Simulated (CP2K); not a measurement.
# A series of single points on TiAu

System: TiAu (P-6m2, 2 atoms in the cell).
Method: Kohn-Sham DFT of a periodic cell, PBEsol, GTH-PBE with UZH-TZVP basis, no spin polarisation (CP2K 2026.2).

The 6 runs differ only in the geometry, by an even scaling of the cell at fixed fractional positions. The structure derives from a Materials Project entry.

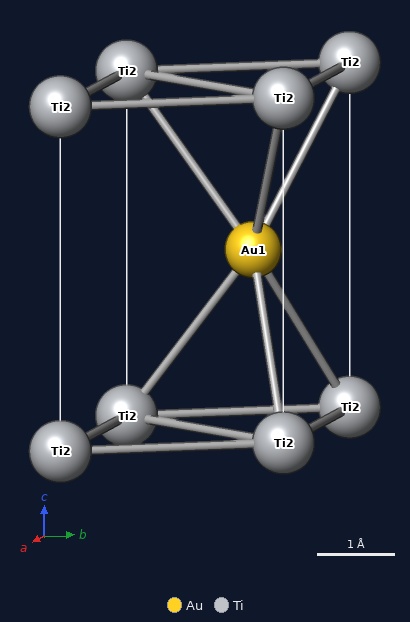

Figure 1. The structure of run 4 (ball-and-stick view of the cell of the calculation, seen slightly off an axis; atoms are numbered from 1 in the order of the input).

### Input of run 4
```
&GLOBAL
  PROJECT tiau_eos
  RUN_TYPE ENERGY_FORCE
  PRINT_LEVEL LOW
&END GLOBAL
&FORCE_EVAL
  METHOD QS
  STRESS_TENSOR ANALYTICAL
  &DFT
    BASIS_SET_FILE_NAME BASIS_MOLOPT_UZH
    POTENTIAL_FILE_NAME POTENTIAL_UZH
    WFN_RESTART_FILE_NAME previous-RESTART.kp
    &MGRID
      CUTOFF 500
      REL_CUTOFF 60
      NGRIDS 5
    &END MGRID
    &QS
      METHOD GPW
      EPS_DEFAULT 1.0E-10
    &END QS
    &KPOINTS
      SCHEME MONKHORST-PACK 10 10 6
      GAMMA_CENTERED T
      SYMMETRY T
      SYMMETRY_BACKEND SPGLIB
    &END KPOINTS
    &SCF
      SCF_GUESS RESTART
      EPS_SCF 1.0E-6
      MAX_SCF 100
      ADDED_MOS 16
      CHOLESKY OFF
      EPS_EIGVAL 1.0E-7
      &DIAGONALIZATION ON
        ALGORITHM STANDARD
      &END DIAGONALIZATION
      &MIXING ON
        METHOD BROYDEN_MIXING
        ALPHA 0.4
        BETA 1.5
        NBUFFER 8
      &END MIXING
      &SMEAR ON
        METHOD FERMI_DIRAC
        ELECTRONIC_TEMPERATURE 580.23
      &END SMEAR
    &END SCF
    &XC
      &XC_FUNCTIONAL
        &GGA_X_PBE_SOL
        &END GGA_X_PBE_SOL
        &GGA_C_PBE_SOL
        &END GGA_C_PBE_SOL
      &END XC_FUNCTIONAL
    &END XC
    &PRINT
      &KPOINTS ON
      &END KPOINTS
      &MULLIKEN ON
      &END MULLIKEN
      &MO ON
        ENERGIES T
        OCCUPATION_NUMBERS T
        &EACH
          QS_SCF 0
        &END EACH
        ADD_LAST NUMERIC
      &END MO
    &END PRINT
  &END DFT
  &SUBSYS
    &CELL
      A 3.0062544901 0.0000000000 0.0000000000
      B -1.5031272450 2.6034927586 0.0000000000
      C 0.0000000000 0.0000000000 4.5841779385
      PERIODIC XYZ
    &END CELL
    &COORD
      SCALED
      Au  0.3333333333 0.6666666667 0.5000000000
      Ti  0.0000000000 0.0000000000 0.0000000000
    &END COORD
    &KIND Au
      BASIS_SET TZVP-MOLOPT-PBE-GTH-q11
      POTENTIAL GTH-PBE-q11
    &END KIND
    &KIND Ti
      BASIS_SET TZVP-MOLOPT-PBE-GTH-q12
      POTENTIAL GTH-PBE-q12
    &END KIND
    &PRINT
      &ATOMIC_COORDINATES ON
      &END ATOMIC_COORDINATES
      &CELL ON
      &END CELL
      &SYMMETRY ON
      &END SYMMETRY
    &END PRINT
  &END SUBSYS
  &PRINT
    &FORCES ON
    &END FORCES
    &STRESS_TENSOR ON
    &END STRESS_TENSOR
  &END PRINT
&END FORCE_EVAL
```

Command:
```bash
OMP_NUM_THREADS=1 cp2k.psmp -i tiau_eos.inp -o tiau_eos.out
```

Run 2 differs from it as follows:
```diff
-      A 3.0062544901 0.0000000000 0.0000000000
-      B -1.5031272450 2.6034927586 0.0000000000
-      C 0.0000000000 0.0000000000 4.5841779385
+      A 2.9461131967 0.0000000000 0.0000000000
+      B -1.4730565984 2.5514088708 0.0000000000
+      C 0.0000000000 0.0000000000 4.4924696713
```

### Results, with one run withheld

| run | volume per atom (Å³) | free energy per atom, from the lowest run given (meV) | pressure (GPa) |
| --- | --- | --- | --- |
| 1 | 16.533 | 4.35 | 4.30 |
| 2 | 16.884 | ? | ? |
| 3 | 17.236 | 0.00 | −2.06 |
| 4 | 17.940 | 20.40 | −7.03 |
| 5 | 18.291 | 38.14 | −9.09 |
| 6 | 18.643 | 60.14 | −10.91 |

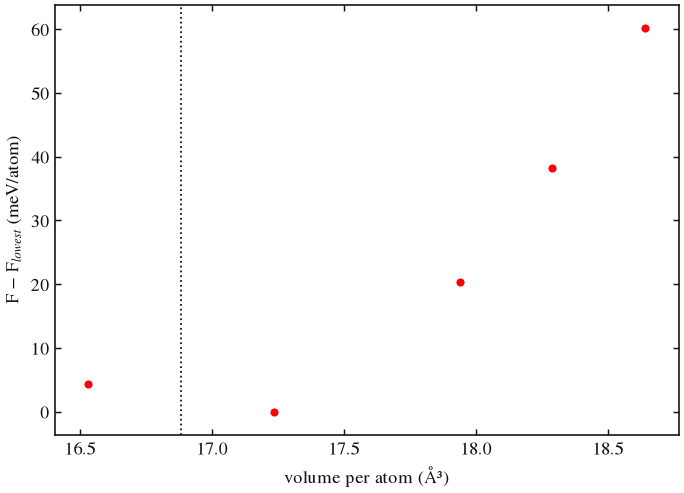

Figure 2. Free energy per atom of the runs given; the dotted line marks run 2.

What should run 2 give?

A cubic polynomial in V^(−2/3) (the Birch–Murnaghan form), fitted to the 5 runs given, misses them by at most 0.02 meV per atom. With x = V^(−2/3) − 0.14723 Å⁻², it reads F = 11.076 − 6169.9 x + 7.4042e+05 x² + 2.3874e+06 x³ (meV per atom). At run 2 it gives −1.31 meV per atom, and the run itself gives −1.31. The slope of the fit gives a pressure −dF/dV of 0.93 GPa there, and the run prints 0.93 GPa. The fit has its minimum at 16.989 Å³ per atom, where V d²F/dV² gives 148 GPa. Cell shape and fractional positions are held, so this is the stiffness under even scaling; the relaxed bulk modulus wasn't computed.

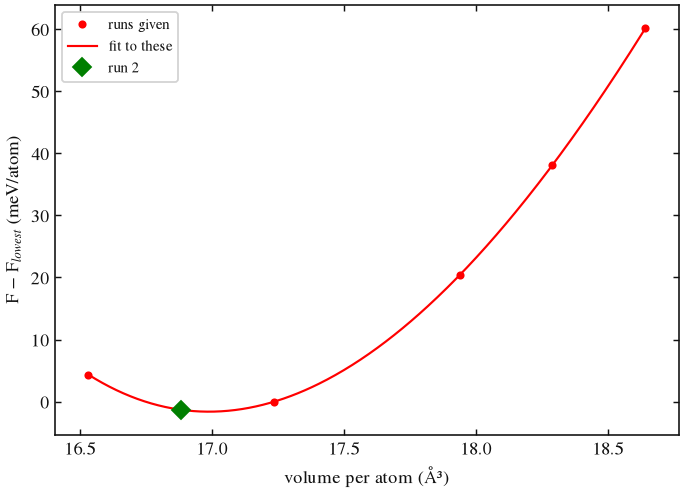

Figure 3. The fit and the withheld run.

### Some lines of the output (run 2)
```
[...]
 CELL| Volume [angstrom^3]:                                            33.768724
 CELL_REF| Volume [angstrom^3]:                                        33.768724
                        Smear method:                                FERMI_DIRAC
  Step     Update method      Time    Convergence         Total energy    Change
  Fermi energy:                                                 0.41029900123659
  Total energy:                                               -91.06998707447148
  Total energy (extrapolated to T->0):                        -91.06951155282795
 MO| E(Fermi):            0.410299 a.u.         11.164804 eV
```

Notes: Spin–orbit coupling is left out, which matters for Au.

Timing: 6 timed runs behind this (PBEsol single point; inputs of 2 atoms) took 89 s to 2.2 min of wall time each (median 2 min), on one thread of Arm Neoverse V2. The hosts were shared with other jobs.
